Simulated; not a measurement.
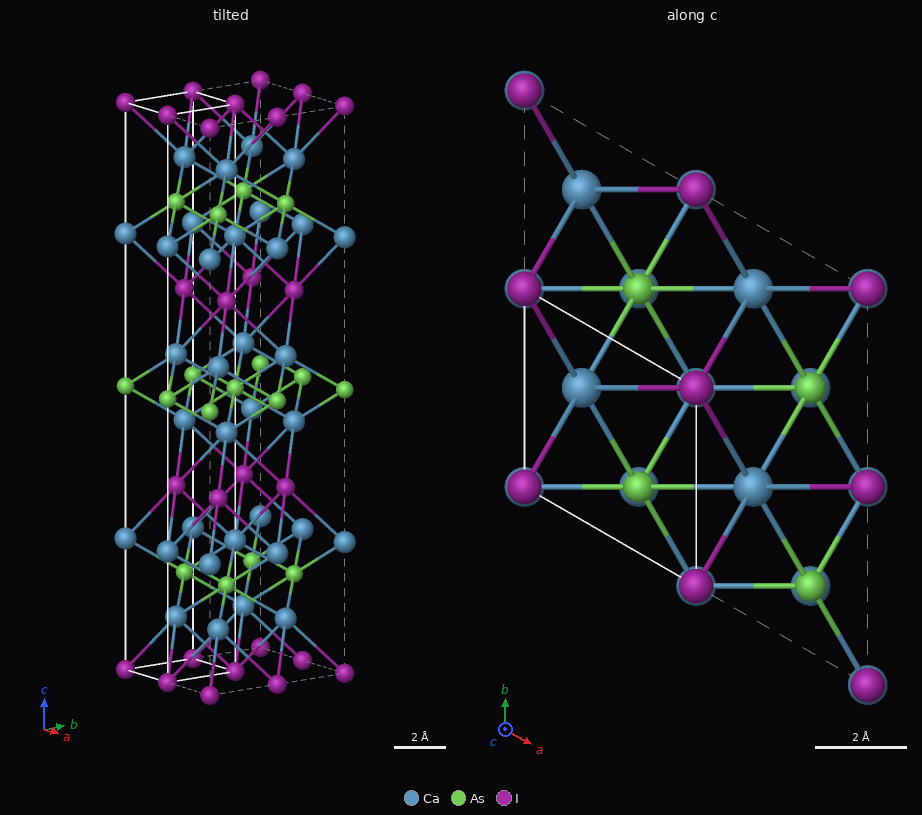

Drawn in the ball-and-stick manner and seen slightly off an axis and along the c axis. A 2×2×1 array of cells is drawn; the conventional unit cell has the solid edges. Cell: a = 4.397 Å, b = 4.397 Å, c = 22.736 Å, α = 90.00°, β = 90.00°, γ = 120.00°.

What can be read from this drawing?

It has the composition Ca2AsI. Its lattice is rhombohedral (trigonal R), its space group R-3m (No. 166). With Z = 3, the cell contains 6 Ca, 3 As, 3 I. Each Ca is bonded to three As and three I in a distorted octahedral arrangement (about 2.9 Å to As, 3.4 Å to I). Each As atom has six Ca in a distorted octahedral arrangement at about 2.9 Å around it. Each I atom has six Ca in a distorted octahedral arrangement at about 3.4 Å around it. The bonds build a three-dimensional framework.

Origin of the cell: a structure as deposited in the Crystallography Open Database. The cell was then strained or its atoms displaced on purpose. The program was used for an electronic-structure calculation on it.

Time and hardware: the run behind this (4 atoms in its input) took 11 s of wall time on one thread of Arm Neoverse V2, with a peak memory of 0.5 GiB. The host was shared, so the time is rough. The program was a development build.
